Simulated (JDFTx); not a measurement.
## Geometry relaxation, with input and output: MgB2 (part 1 of 2)

MgB2 (3 atoms in the cell), computed with Kohn-Sham DFT of a periodic cell, RPBE, PseudoDojo-SR-PBE-0.5-standard, no spin polarisation (JDFTx 1.7.0 (patched build)).

The structure derives from an entry of the Crystallography Open Database.

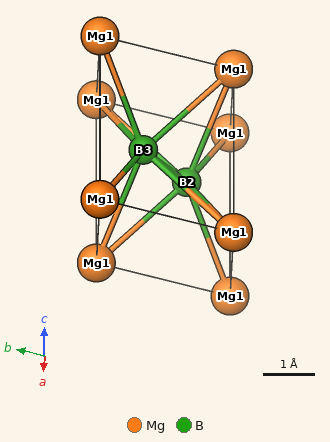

*The input geometry (ball-and-stick view of the cell of the calculation, seen at an oblique angle; atoms are numbered from 1 in the order of the input).*

Near neighbours in the crystal (not all of them lie inside the picture): Mg has 12 B at 2.51 Å; B has 3 B at 1.78 Å and 6 Mg at 2.51 Å.

## Summary

| quantity | value |
| --- | --- |
| outcome | converged |
| space group (tolerance 0.01 Å) | P6/mmm (191) |
| electrons treated | 16 |
| free energy | −1772.8078 eV |
| Fermi energy | 9.194 eV |
| gap on the k-point mesh | none (metallic) |
| pressure | 0.02 GPa |
| final volume | 29.24 Å³ |
| largest force (length of the vector) at the end | under 0.001 eV/Å |
| final cell | a = 3.087 Å, b = 3.087 Å, c = 3.544 Å, α = 90.00°, β = 90.00°, γ = 120.00° |
| hardware | 1 thread of Arm Neoverse V2, 24 GiB of memory available, shared host |

## Input file
```
lattice \
    3.0850000000    -1.5425000000     0.0000000000 \
    0.0000000000     2.6716883707     0.0000000000 \
    0.0000000000     0.0000000000     3.5230000000
latt-scale 1.889726124626 1.889726124626 1.889726124626
coords-type Lattice
ion Mg     0.0000000000     0.0000000000     0.0000000000 1
ion B      0.6666666667     0.3333333333     0.5000000000 1
ion B      0.3333333333     0.6666666667     0.5000000000 1

ion-species pseudo/Mg.upf
ion-species pseudo/B.upf
elec-cutoff 42 336
elec-ex-corr gga-x-rpbe gga-c-pbe
kpoint-folding 10 10 8
elec-smearing Fermi 0.0018374661
elec-n-bands 14
electronic-SCF nIterations 100 energyDiffThreshold 1e-09
electronic-minimize nIterations 30 energyDiffThreshold 1e-7
forces-output-coords Cartesian
lattice-minimize nIterations 40 energyDiffThreshold 1e-6

dump-name run.$VAR
dump End Ecomponents EigStats BandEigs Kpoints Forces Stress ElecDensity Dtot KEdensity
```

Run as:
```bash
jdftx -c 1 -i MgB2.in -o MgB2.out
```

## Log
```
*************** JDFTx 1.7.0 (patched build) ***************

Input parsed successfully to the following command list (including defaults):
[... the input with its defaults ...]

---------- Setting up symmetries ----------

Found 24 point-group symmetries of the bravais lattice
Found 24 space-group symmetries with basis
Applied RMS atom displacement 2.7482e-10 bohrs to make symmetries exact.

---------- Initializing the Grid ----------
R =
[      5.82981      -2.9149            0  ]
[            0      5.04876            0  ]
[            0            0      6.65751  ]
unit cell volume = 195.952
G =
[    1.07777    0.62225         -0  ]
[          0     1.2445          0  ]
[          0         -0   0.943775  ]
Minimum fftbox size, Smin = [  52  52  56  ]
Chosen fftbox size, S = [  54  54  56  ]

---------- Initializing tighter grid for wavefunction operations ----------
R =
[      5.82981      -2.9149            0  ]
[            0      5.04876            0  ]
[            0            0      6.65751  ]
unit cell volume = 195.952
G =
[    1.07777    0.62225         -0  ]
[          0     1.2445          0  ]
[          0         -0   0.943775  ]
Minimum fftbox size, Smin = [  36  36  40  ]
Chosen fftbox size, S = [  36  36  40  ]

---------- Exchange Correlation functional ----------
Initialized LibXC exchange functional 'Hammer, Hansen, and Norskov'
Initialized LibXC correlation functional 'Perdew, Burke & Ernzerhof'

---------- Setting up pseudopotentials ----------
Width of ionic core gaussian charges (only for fluid interactions / plotting) set to 0

Reading pseudopotential file 'pseudo/Mg.upf':
  'Mg' pseudopotential, 'PBE' functional
  Generated using ONCVPSP code by D. R. Hamann
  10 valence electrons, 3 orbitals, 4 projectors, 1001 radial grid points, with lMax = 1
    2S    l: 0   occupation:  2.0   eigenvalue: -2.934267
    2P    l: 1   occupation:  6.0   eigenvalue: -1.713025
    3S    l: 0   occupation:  2.0   eigenvalue: -0.172924
  Core radius for overlap checks: 1.50 bohrs.

Reading pseudopotential file 'pseudo/B.upf':
  'B' pseudopotential, 'PBE' functional
  Generated using ONCVPSP code by D. R. Hamann
  3 valence electrons, 2 orbitals, 4 projectors, 1001 radial grid points, with lMax = 1
    2S    l: 0   occupation:  2.0   eigenvalue: -0.347027
    2P    l: 1   occupation:  1.0   eigenvalue: -0.132548
  Core radius for overlap checks: 1.18 bohrs.

Initialized 2 species with 3 total atoms.

Folded 1 k-points by 10x10x8 to 800 k-points.

---------- Setting up k-points, bands, fillings ----------
Reduced to 70 k-points under symmetry.
Computing the number of bands and number of electrons
Calculating initial fillings.
nElectrons:  16.000000   nBands: 14   nStates: 70

----- Setting up reduced wavefunction bases (one per k-point) -----
average nbasis = 2547.291 , ideal nbasis = 2547.523

---------- Setting up ewald sum ----------
Optimum gaussian width for ewald sums = 1.929478 bohr.
Real space sum over 1089 unit cells with max indices [  5  5  4  ]
Reciprocal space sum over 2535 terms with max indices [  6  6  7  ]

---------- Allocating electronic variables ----------
Initializing wave functions:  linear combination of atomic orbitals
Note: number of bands (14) exceeds available atomic orbitals (13)
Mg pseudo-atom occupations:   s ( 2 2 )  p ( 6 )
B pseudo-atom occupations:   s ( 2 )  p ( 1 )
	FillingsUpdate:  mu: +0.406683112  nElectrons: 16.000000
LCAOMinimize: Iter:   0  F: -65.0437239819202091  |grad|_K:  2.258e-03  alpha:  1.000e+00
	FillingsUpdate:  mu: +0.380036233  nElectrons: 16.000000
LCAOMinimize: Iter:   1  F: -65.0751273432866100  |grad|_K:  1.269e-04  alpha:  7.577e-01  linmin:  6.558e-02  cgtest: -6.389e-01
	FillingsUpdate:  mu: +0.380160272  nElectrons: 16.000000
[... 6 lines of inner loops ...]
LCAOMinimize: Encountered beta<0, resetting CG.
	FillingsUpdate:  mu: +0.381407862  nElectrons: 16.000000
LCAOMinimize: Iter:   5  F: -65.0752035695250584  |grad|_K:  7.641e-08  alpha:  8.552e-01  linmin:  1.964e-05  cgtest: -5.105e-04
LCAOMinimize: Converged (|Delta F|<1.000000e-06 for 2 iters).

--------- Lattice Minimization ---------

-------- Electronic minimization -----------
Will mix electronic density at each iteration.
	FillingsUpdate:  mu: +0.381407862  nElectrons: 16.000000
	FillingsUpdate:  mu: +0.356199837  nElectrons: 16.000000
SCF: Cycle:  0   F: -65.134554488205040   dF: -5.935e-02   |Residual|: 8.532e-02   |deigs|: 1.118e-01
	FillingsUpdate:  mu: +0.347751467  nElectrons: 16.000000
SCF: Cycle:  1   F: -65.147438871789248   dF: -1.288e-02   |Residual|: 3.329e-02   |deigs|: 2.292e-02
	FillingsUpdate:  mu: +0.341062828  nElectrons: 16.000000
SCF: Cycle:  2   F: -65.149445280505560   dF: -2.006e-03   |Residual|: 1.202e-02   |deigs|: 1.086e-02
	FillingsUpdate:  mu: +0.341013738  nElectrons: 16.000000
SCF: Cycle:  3   F: -65.149451405323063   dF: -6.125e-06   |Residual|: 1.380e-03   |deigs|: 1.592e-03
	FillingsUpdate:  mu: +0.340781723  nElectrons: 16.000000
SCF: Cycle:  4   F: -65.149454261145692   dF: -2.856e-06   |Residual|: 5.048e-04   |deigs|: 1.200e-03
	FillingsUpdate:  mu: +0.340799054  nElectrons: 16.000000
SCF: Cycle:  5   F: -65.149454399750141   dF: -1.386e-07   |Residual|: 9.099e-05   |deigs|: 1.745e-03
	FillingsUpdate:  mu: +0.340797623  nElectrons: 16.000000
SCF: Cycle:  6   F: -65.149454433562013   dF: -3.381e-08   |Residual|: 5.111e-05   |deigs|: 3.486e-04
	FillingsUpdate:  mu: +0.340804540  nElectrons: 16.000000
SCF: Cycle:  7   F: -65.149454440722238   dF: -7.160e-09   |Residual|: 1.481e-05   |deigs|: 1.571e-04
	FillingsUpdate:  mu: +0.340803209  nElectrons: 16.000000
SCF: Cycle:  8   F: -65.149454442376381   dF: -1.654e-09   |Residual|: 5.820e-06   |deigs|: 1.054e-04
	FillingsUpdate:  mu: +0.340804152  nElectrons: 16.000000
SCF: Cycle:  9   F: -65.149454442811432   dF: -4.351e-10   |Residual|: 1.668e-06   |deigs|: 8.126e-05
	FillingsUpdate:  mu: +0.340804028  nElectrons: 16.000000
SCF: Cycle: 10   F: -65.149454442911818   dF: -1.004e-10   |Residual|: 3.813e-07   |deigs|: 6.408e-05
SCF: Converged (|Delta E|<1.000000e-09 for 2 iters).

Setting wave functions to eigenvectors of Hamiltonian
# Lattice vectors:
R =
[      5.82981      -2.9149            0  ]
[            0      5.04876            0  ]
[            0            0      6.65751  ]
unit cell volume = 195.952

# Strain tensor in Cartesian coordinates:
[            0            0            0  ]
[            0            0            0  ]
[            0            0            0  ]

# Stress tensor in Cartesian coordinates [Eh/a0^3]:
[ -1.98548e-05            0            0  ]
[            0 -1.98548e-05            0  ]
[            0            0 -4.96274e-05  ]

# Ionic positions in lattice coordinates:
ion Mg   0.000000000000000   0.000000000000000   0.000000000000000 1
ion B   0.666666666666667   0.333333333333333   0.500000000000000 1
ion B   0.333333333333333   0.666666666666667   0.500000000000000 1

# Forces in Cartesian coordinates:
force Mg   0.000000000000000  -0.000000000000000   0.000000000000000 1
force B   0.000000000000000   0.000000000000000   0.000000000000000 1
force B   0.000000000000000  -0.000000000000000   0.000000000000000 1

# Energy components:
   Eewald =      -36.9279620086554985
       EH =       20.3799255271711885
     Eloc =      -58.4158066850253590
      Enl =      -18.0593392068642800
      Exc =      -10.4879085931329996
 Exc_core =        0.1972864038607355
       KE =       38.1645705705505236
-------------------------------------
     Etot =      -65.1492339920956880
       TS =        0.0002204508161358
-------------------------------------
        F =      -65.1494544429118179

LatticeMinimize: Iter:   0  F: -65.149454442911818  |grad|_K:  1.924e-03

#--- Lowdin population analysis ---
# oxidation-state Mg +1.658
# oxidation-state B -0.787 -0.787

-------- Electronic minimization -----------
Will mix electronic density at each iteration.
	FillingsUpdate:  mu: +0.340804028  nElectrons: 16.000000
	FillingsUpdate:  mu: +0.340624011  nElectrons: 16.000000
SCF: Cycle:  0   F: -65.149457959489993   dF: -1.858e-07   |Residual|: 1.302e-04   |deigs|: 3.383e-05
	FillingsUpdate:  mu: +0.340604492  nElectrons: 16.000000
SCF: Cycle:  1   F: -65.149458005061604   dF: -4.557e-08   |Residual|: 5.754e-05   |deigs|: 3.703e-05
	FillingsUpdate:  mu: +0.340591622  nElectrons: 16.000000
SCF: Cycle:  2   F: -65.149458012681663   dF: -7.620e-09   |Residual|: 1.728e-05   |deigs|: 3.705e-05
	FillingsUpdate:  mu: +0.340592604  nElectrons: 16.000000
SCF: Cycle:  3   F: -65.149458012773877   dF: -9.221e-11   |Residual|: 8.618e-06   |deigs|: 2.524e-05
	FillingsUpdate:  mu: +0.340592015  nElectrons: 16.000000
SCF: Cycle:  4   F: -65.149458012843510   dF: -6.963e-11   |Residual|: 1.222e-06   |deigs|: 2.910e-05
SCF: Converged (|Delta E|<1.000000e-09 for 2 iters).

Setting wave functions to eigenvectors of Hamiltonian
LatticeMinimize: 	Wolfe criterion not satisfied: alpha: 1  (E-E0)/|gdotd0|: -0.964723  gdotd/gdotd0: 0.930965 (taking cubic step)

-------- Electronic minimization -----------
Will mix electronic density at each iteration.
	FillingsUpdate:  mu: +0.340592015  nElectrons: 16.000000
	FillingsUpdate:  mu: +0.340232771  nElectrons: 16.000000
SCF: Cycle:  0   F: -65.149464192558057   dF: -7.690e-07   |Residual|: 2.780e-04   |deigs|: 1.998e-05
	FillingsUpdate:  mu: +0.340192754  nElectrons: 16.000000
SCF: Cycle:  1   F: -65.149464351681601   dF: -1.591e-07   |Residual|: 1.059e-04   |deigs|: 6.218e-05
	FillingsUpdate:  mu: +0.340168812  nElectrons: 16.000000
SCF: Cycle:  2   F: -65.149464380020532   dF: -2.834e-08   |Residual|: 3.564e-05   |deigs|: 4.275e-05
	FillingsUpdate:  mu: +0.340170149  nElectrons: 16.000000
SCF: Cycle:  3   F: -65.149464380459065   dF: -4.385e-10   |Residual|: 7.614e-06   |deigs|: 1.476e-05
	FillingsUpdate:  mu: +0.340168651  nElectrons: 16.000000
SCF: Cycle:  4   F: -65.149464380686098   dF: -2.270e-10   |Residual|: 1.693e-06   |deigs|: 1.883e-05
SCF: Converged (|Delta E|<1.000000e-09 for 2 iters).

Setting wave functions to eigenvectors of Hamiltonian
# Lattice vectors:
R =
[      5.83182     -2.91591            0  ]
[            0      5.05051            0  ]
[            0            0      6.66326  ]
unit cell volume = 196.257

# Strain tensor in Cartesian coordinates:
[  0.000345995            0            0  ]
[            0  0.000345995            0  ]
[            0            0   0.00086492  ]

# Stress tensor in Cartesian coordinates [Eh/a0^3]:
[  -1.2879e-05            0            0  ]
[            0  -1.2879e-05            0  ]
[            0            0 -4.14531e-05  ]

# Ionic positions in lattice coordinates:
ion Mg   0.000000000000000   0.000000000000000   0.000000000000000 1
ion B   0.666666666666667   0.333333333333333   0.500000000000000 1
ion B   0.333333333333333   0.666666666666667   0.500000000000000 1

# Forces in Cartesian coordinates:
force Mg   0.000000000000000  -0.000000000000000  -0.000000000000000 1
force B  -0.000000000000000  -0.000000000000000  -0.000000000000000 1
force B  -0.000000000000000  -0.000000000000000  -0.000000000000000 1

# Energy components:
   Eewald =      -36.9087034874290580
       EH =       20.3884480094892346
     Eloc =      -58.4414041057854519
      Enl =      -18.0588106682511693
      Exc =      -10.4867726704789046
 Exc_core =        0.1972864031474068
       KE =       38.1607135093710639
-------------------------------------
     Etot =      -65.1492430099368818
       TS =        0.0002213707492108
-------------------------------------
        F =      -65.1494643806860978

LatticeMinimize: Iter:   1  F: -65.149464380686098  |grad|_K:  1.530e-03  alpha:  3.000e+00  linmin: -9.949e-01

#--- Lowdin population analysis ---
# oxidation-state Mg +1.657
# oxidation-state B -0.787 -0.787

-------- Electronic minimization -----------
Will mix electronic density at each iteration.
	FillingsUpdate:  mu: +0.340168651  nElectrons: 16.000000
	FillingsUpdate:  mu: +0.338555875  nElectrons: 16.000000
SCF: Cycle:  0   F: -65.149477618492057   dF: -1.799e-05   |Residual|: 1.445e-03   |deigs|: 4.678e-05
	FillingsUpdate:  mu: +0.338347028  nElectrons: 16.000000
SCF: Cycle:  1   F: -65.149481249161042   dF: -3.631e-06   |Residual|: 5.389e-04   |deigs|: 3.065e-04
	FillingsUpdate:  mu: +0.338227954  nElectrons: 16.000000
SCF: Cycle:  2   F: -65.149481947167502   dF: -6.980e-07   |Residual|: 1.780e-04   |deigs|: 1.964e-04
	FillingsUpdate:  mu: +0.338237278  nElectrons: 16.000000
SCF: Cycle:  3   F: -65.149481954185902   dF: -7.018e-09   |Residual|: 4.140e-05   |deigs|: 1.744e-05
	FillingsUpdate:  mu: +0.338230000  nElectrons: 16.000000
SCF: Cycle:  4   F: -65.149481960153324   dF: -5.967e-09   |Residual|: 1.159e-05   |deigs|: 2.231e-05
	FillingsUpdate:  mu: +0.338231505  nElectrons: 16.000000
SCF: Cycle:  5   F: -65.149481960404671   dF: -2.513e-10   |Residual|: 5.540e-06   |deigs|: 1.861e-05
	FillingsUpdate:  mu: +0.338230534  nElectrons: 16.000000
SCF: Cycle:  6   F: -65.149481960567883   dF: -1.632e-10   |Residual|: 2.899e-06   |deigs|: 2.286e-05
SCF: Converged (|Delta E|<1.000000e-09 for 2 iters).

Setting wave functions to eigenvectors of Hamiltonian
# Lattice vectors:
R =
[      5.83701      -2.9185            0  ]
[            0        5.055            0  ]
[            0            0      6.68307  ]
unit cell volume = 197.191

# Strain tensor in Cartesian coordinates:
[   0.00123544            0            0  ]
[            0   0.00123544            0  ]
[            0            0   0.00384067  ]

# Stress tensor in Cartesian coordinates [Eh/a0^3]:
[  6.13697e-06            0            0  ]
[            0  6.13697e-06            0  ]
[            0            0 -1.49607e-05  ]
```
